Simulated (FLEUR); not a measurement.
# AlRu: 7 runs along one coordinate

System: AlRu (Pm-3m, 2 atoms in the cell).
Method: Kohn-Sham DFT of a periodic cell, PBE, all-electron, no spin polarisation (FLEUR MaX-R8.1 (later development tree)).

The 7 runs differ only in the geometry, by an even scaling of the cell at fixed fractional positions. The structure derives from an entry of the Crystallography Open Database.

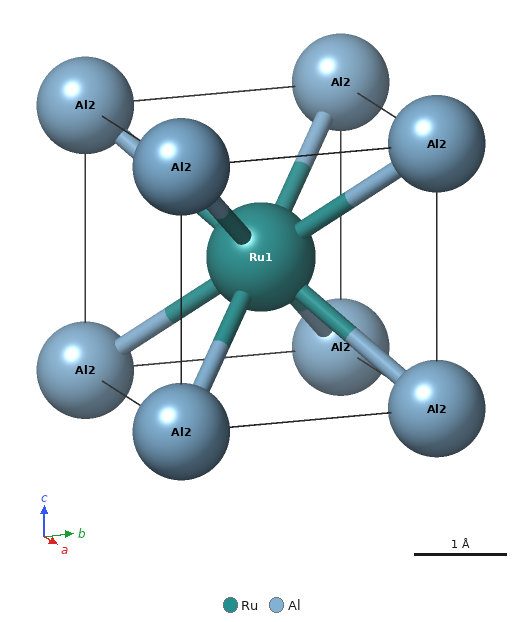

Figure 1. The structure of run 4 (ball-and-stick view of the cell of the calculation, seen slightly off an axis; atoms are numbered from 1 in the order of the input).

## Input of run 4
```
<?xml version="1.0" encoding="UTF-8" standalone="no"?>
<fleurInput fleurInputVersion="0.39">
   <comment>
      AlRu                                                                                                
   </comment>
   <calculationSetup>
      <cutoffs Kmax="4.41" Gmax="13.7" GmaxXC="13.7" numbands="0"/>
      <scfLoop itmax="60" minDistance="0.00001" maxIterBroyd="15" imix="Anderson" alpha="0.05" precondParam="0.0" spinf="2.0" sdNocoIR="T"/>
      <coreElectrons ctail="T" frcor="F" kcrel="0" coretail_lmax="0"/>
      <xcFunctional name="pbe" relativisticCorrections="F"/>
      <magnetism jspins="1"/>
      <soc l_soc="F" theta="0.0" phi="0.0" spav="F"/>
      <expertModes spex="0" secvar="F"/>
      <geometryOptimization l_f="T" forcealpha="1.0" forcemix="BFGS" epsdisp="0.0005" epsforce="0.0002"/>
      <ldaU l_linMix="F" mixParam="0.05" spinf="1.0"/>
   </calculationSetup>
   <cell>
      <bzIntegration valenceElectrons="27.0" mode="hist" fermiSmearingEnergy="0.00183747">
         <kPointListSelection listName="default-1"/>
         <!-- k-points included here -->
         <xi:include xmlns:xi="http://www.w3.org/2001/XInclude" href="kpts.xml"> </xi:include>
      </bzIntegration>
      <!-- symmetry operations included here -->
      <xi:include xmlns:xi="http://www.w3.org/2001/XInclude" href="sym.xml"> </xi:include>
      <bulkLattice scale="1.0">
         <bravaisMatrix>
            <row-1>    5.6533046743533601     0.0000000000000000     0.0000000000000000</row-1>
            <row-2>    0.0000000000000000     5.6533046743533601     0.0000000000000000</row-2>
            <row-3>    0.0000000000000000     0.0000000000000000     5.6533046743533601</row-3>
         </bravaisMatrix>
      </bulkLattice>
   </cell>
   <atomSpecies>
      <species name="Ruthenium (Ru)" element="Ru" atomicNumber="44">
         <mtSphere radius="2.51" gridPoints="857" logIncrement="0.015"/>
         <atomicCutoffs lmax="10" lnonsphr="8"/>
         <electronConfig flipSpins="F">
            <coreConfig>(1s1/2) (2s1/2) (2p1/2) (2p3/2) (3s1/2) (3p1/2) (3p3/2) (3d3/2) (3d5/2)</coreConfig>
            <valenceConfig>(4s1/2) (4p1/2) (4p3/2) (5s1/2) (4d3/2) (4d5/2)</valenceConfig>
            <stateOccupation state="(5s1/2)" spinUp="0.500000" spinDown="0.500000"/>
            <stateOccupation state="(4d3/2)" spinUp="1.400000" spinDown="1.400000"/>
            <stateOccupation state="(4d5/2)" spinUp="2.100000" spinDown="2.100000"/>
         </electronConfig>
         <energyParameters s="5" p="5" d="4" f="4"/>
         <lo type="SCLO" l="0" n="4" eDeriv="0"/>
         <lo type="SCLO" l="1" n="4" eDeriv="0"/>
         <lo type="SCLO" l="1" n="4" eDeriv="1"/>
         <lo type="SCLO" l="2" n="4" eDeriv="2"/>
         <lo type="SCLO" l="3" n="4" eDeriv="2"/>
      </species>
      <species name="Aluminum (Al)" element="Al" atomicNumber="13">
         <mtSphere radius="1.88" gridPoints="641" logIncrement="0.018"/>
         <atomicCutoffs lmax="8" lnonsphr="6"/>
         <electronConfig flipSpins="F">
            <coreConfig>(1s1/2)</coreConfig>
            <valenceConfig>(2s1/2) (2p1/2) (2p3/2) (3s1/2) (3p1/2) (3p3/2)</valenceConfig>
            <stateOccupation state="(3p1/2)" spinUp="0.166667" spinDown="0.166667"/>
            <stateOccupation state="(3p3/2)" spinUp="0.333333" spinDown="0.333333"/>
         </electronConfig>
         <energyParameters s="3" p="3" d="3" f="4"/>
         <lo type="SCLO" l="0" n="2" eDeriv="0"/>
         <lo type="SCLO" l="1" n="2" eDeriv="0"/>
         <lo type="SCLO" l="2" n="3" eDeriv="2"/>
         <lo type="SCLO" l="3" n="4" eDeriv="2"/>
      </species>
   </atomSpecies>
   <atomGroups>
      <atomGroup species="Ruthenium (Ru)">
         <relPos label="                   1">1.000/2.000 1.000/2.000 1.000/2.000</relPos>
         <force calculate="T" relaxXYZ="TTT"/>
      </atomGroup>
      <atomGroup species="Aluminum (Al)">
         <relPos label="                   2">.0000000000 .0000000000 .0000000000</relPos>
         <force calculate="T" relaxXYZ="TTT"/>
      </atomGroup>
   </atomGroups>
   <output dos="F" band="F" slice="F">
      <checks vchk="F" cdinf="F"/>
      <bandDOS minEnergy="-.5*Htr" maxEnergy="0.5*Htr" sigma="0.015" storeEVData="T"/>
      <vacuumDOS vacdos="F" integ="F" star="F" nstars="0" locx1="0.0" locy1="0.0" locx2="0.0" locy2="0.0" nstm="0" tworkf="0.0"/>
      <unfoldingBand unfoldBand="F" supercellX="1" supercellY="1" supercellZ="1"/>
      <plotting iplot="0" polar="F">
         <plot TwoD="T" vec1="  1.0  0.0  0.0" vec2="  0.0  1.0  0.0" vec3="  0.0  0.0  1.0" zero="  0.0  0.0  0.0" file="plot"/>
      </plotting>
      <chargeDensitySlicing numkpt="0" minEigenval="0.0" maxEigenval="0.0" nnne="0" pallst="F"/>
      <specialOutput eonly="F"/>
      <moessbauerParams electricFieldGradient="T" isomerShift="T" coreHyperfine="T" valenceHyperfine="T"/>
      <magneticCircularDichroism mcd="F" energyLo="-10.0" energyUp="0.0"/>
   </output>
  <!-- We include the file relax.xml here to enable relaxations (see documentation) -->
  <xi:include xmlns:xi="http://www.w3.org/2001/XInclude" href="relax.xml"> <xi:fallback/> </xi:include>
</fleurInput>
```

Command:
```bash
inpgen -f crystal.txt -profile fastHighL; fleur_MPI
```

Run 3 has the same physical settings and fractional positions; its lattice vectors (Å) are:
```
   2.971522    0.000000    0.000000
   0.000000    2.971522    0.000000
   0.000000    0.000000    2.971522
```

## Results, with one run withheld

```csv
run,volume per atom (Å³),"free energy per atom, from the lowest run given (meV)"
1,12.584,49.28
2,12.851,24.45
3,13.119,?
4,13.387,0.68
5,13.655,0.00
6,13.922,5.69
7,14.190,17.21
```

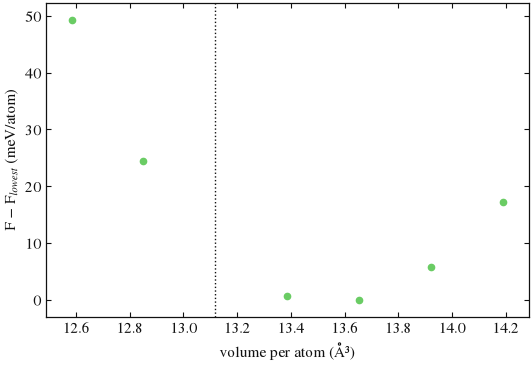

Figure 2. Free energy per atom of the runs given; the dotted line marks run 3.

What should run 3 give?

A cubic polynomial in V^(−2/3) (the Birch–Murnaghan form), fitted to the 6 runs given, misses them by at most 0.02 meV per atom. With x = V^(−2/3) − 0.17715 Å⁻², it reads F = 0.31657 + 1474.4 x + 6.2809e+05 x² + 1.1393e+06 x³ (meV per atom). At run 3 it gives 8.54 meV per atom, and the run itself gives 8.59. The fit has its minimum at 13.547 Å³ per atom, where V d²F/dV² gives 203 GPa: the bulk modulus at this level, since symmetry fixes the shape and the positions.

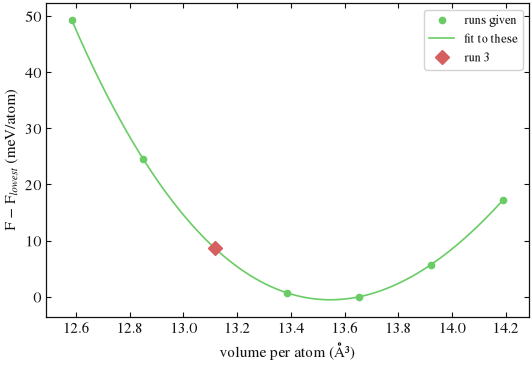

Figure 3. The fit and the withheld run.

## Output (run 3)
```
Welcome to FLEUR        (www.flapw.de)
      MaX-Release 8.1          (www.max-centre.eu)

 ========== k-point set info ==========
 Selected k-point list: default-1
 k-point list type: mesh
 9 x 9 x 9
 Number of k points: 35

 ------------Calculation Setup---------------------------
 Number of MPI-tasks      :            1
 Number of PE/node        :            1
 Number of OMP-threads    :            1
 Most efficient MPI parallelization for:
           1           5           7          35
 Additional eigenvalue parallelization possible
 Number of basis functions:          350
 Approximate size of matrices (H+S) per k-point:         0.002 GB
 --------------------------------------------------------

 Iteration:     1   Distance:      15.60850588 me/bohr^3

 Iteration:     2   Distance:      13.16093923 me/bohr^3

 Iteration:     3   Distance:       5.33440716 me/bohr^3

 Iteration:     4   Distance:       6.51530121 me/bohr^3

 Iteration:     5   Distance:       1.65079615 me/bohr^3

 Iteration:     6   Distance:       0.40991118 me/bohr^3

 Iteration:     7   Distance:       0.27462570 me/bohr^3

 Iteration:     8   Distance:       0.02050960 me/bohr^3

 Iteration:     9   Distance:       0.03562993 me/bohr^3

 Iteration:    10   Distance:       0.00479773 me/bohr^3

 Iteration:    11   Distance:       0.00237770 me/bohr^3

 Iteration:    12   Distance:       0.00029546 me/bohr^3

 Iteration:    13   Distance:       0.00007316 me/bohr^3

 Iteration:    14   Distance:       0.00006065 me/bohr^3

 Iteration:    15   Distance:       0.00000260 me/bohr^3

 ********************************************************************
 Run finished successfully
 Stop message:
   all done
 ********************************************************************
```

Wall time of the runs with 2 atoms in the input: PBE equation of state (6 runs), 19 to 21 s each; PBE single point, 34 s. They ran on one thread of Arm Neoverse V2. This isn't a like-for-like benchmark. The hosts were shared with other jobs.
